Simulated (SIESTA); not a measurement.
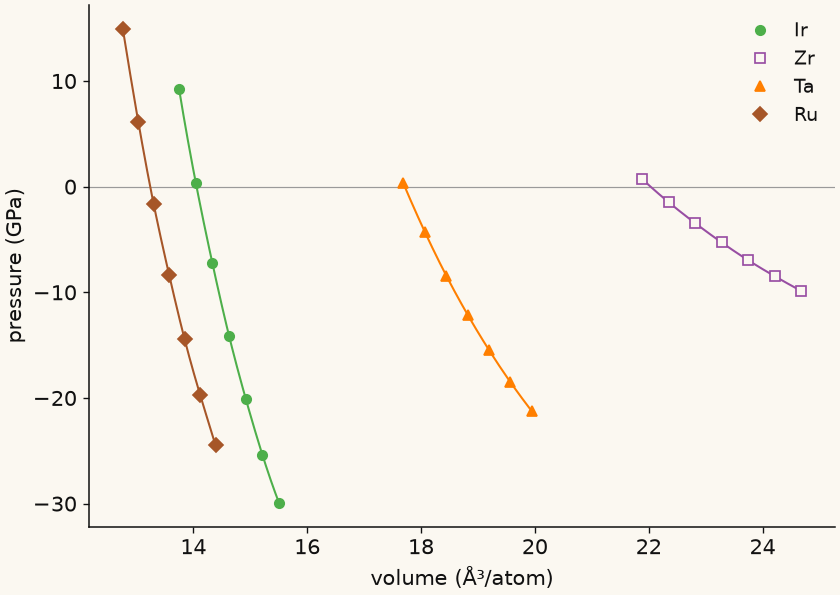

Figure. Pressure against volume, with one curve for each element, for Ir, Ru, Ta and Zr (all in space group P6_3/mmc (No. 194)).

Settings that differ: Ir: k mesh 11×11×6; Zr: k mesh 9×9×5; Ta: k mesh 11×11×5; Ru: k mesh 11×11×6.

The fitted equilibrium volumes, smallest first, are Ru 13.245, Ir 14.057, Ta 17.713, Zr 22.034 Å³/atom. The fitted bulk moduli, smallest first, are Zr 105.0, Ta 225.2, Ru 364.4, Ir 393.2 GPa. For Ir, the pressure falls from 9.24 GPa at volume 13.75 Å³/atom to −29.92 GPa at 15.50 Å³/atom, and changes sign near 14.06 Å³/atom. For Zr, the pressure falls from 0.74 GPa at volume 21.88 Å³/atom to −9.86 GPa at 24.68 Å³/atom, and changes sign near 22.04 Å³/atom. For Ta, the pressure falls from 0.32 GPa at volume 17.69 Å³/atom to −21.25 GPa at 19.95 Å³/atom, and changes sign near 17.72 Å³/atom.

Calculation (SIESTA 5.4.2): DFT in numerical atomic orbitals with pseudopotentials, no spin polarisation; energies at scaled volumes of the given cell, shape and fractions fixed, counted from the fit's minimum, third-order Birch-Murnaghan fit. Level: LDA.

```tsv
setting	value
occupations	Fermi–Dirac
smearing width	0.05 eV
potentials	PseudoDojo 0.4 standard, converted to PSML, two zetas on semicore shells
```

Note: the fit and the printed pressures don't fully agree, or the minimum lies near the end of the range (Ta); mulliken charges of long orbitals; short basis over semicore shells (Ir, Ta); valence orbitals made in semicore potential (Ir); shape and atomic fractions are frozen while scaling, which makes layered, chain and framework solids too stiff.

Time and hardware: 4 timed runs behind this (LDA equation of state; inputs of 2 atoms) took 5 to 20 min of wall time each, on one thread of various Arm Neoverse and Intel Xeon processors. The hosts were shared with other jobs, which can slow a run.
